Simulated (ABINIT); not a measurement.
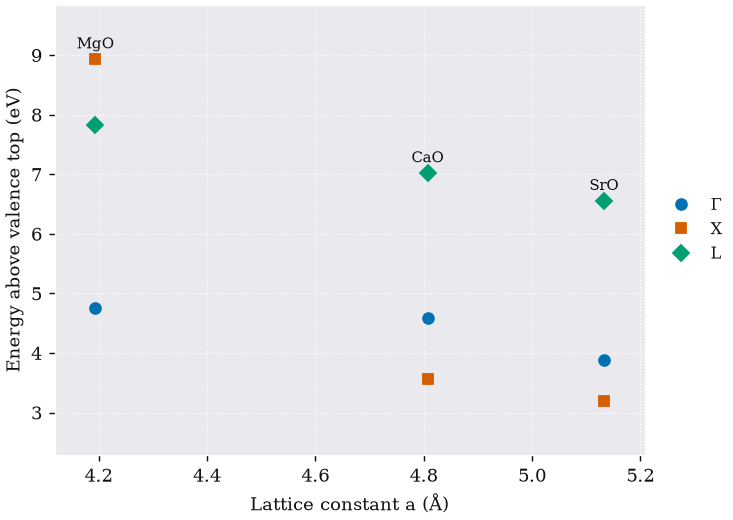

Lowest conduction level at each named k point, counted from the valence-band top at Γ, for three rocksalt crystals against the lattice constant, each in its database cell. All by ABINIT with PBEsol, without spin-orbit coupling, no moments; potentials: JTH PAW PBE v2.0 (MgO and SrO); PseudoDojo NC SR PBEsol v0.4.1 standard (CaO).

How does the value at Γ change from Mg to Sr?

MgO 4.76, CaO 4.59 and SrO 3.89 eV: it falls at each step to the heavier element.

With the valence top at Γ, which of these have their lowest conduction level there too?

MgO (direct among these points); CaO has it at X and SrO has it at X.

| compound | a (Å) | k mesh | Γ (eV) | X (eV) | L (eV) |
| --- | --- | --- | --- | --- | --- |
| MgO | 4.194 | 14×14×14 | 4.76 | 8.93 | 7.82 |
| CaO | 4.807 | 10×10×10 | 4.59 | 3.56 | 7.02 |
| SrO | 5.133 | 12×12×12 | 3.89 | 3.20 | 6.55 |

LDA, GGA and most meta-GGA functionals understate gaps. MgO and SrO: the PAW data sets were made with another functional. MgO and CaO: the cell is a database's computed one. The cells aren't all at rest for this functional, so they lie at different pressures.

Time and hardware: 3 timed runs behind this (PBEsol single point; inputs of 2 atoms) took 15 to 38 s of wall time each, on 1 to 4 threads or MPI ranks of Arm Neoverse V1. Launch command of the longest: `abinit run.abi > log 2>&1`. The hosts were shared with other jobs, which can slow a run.
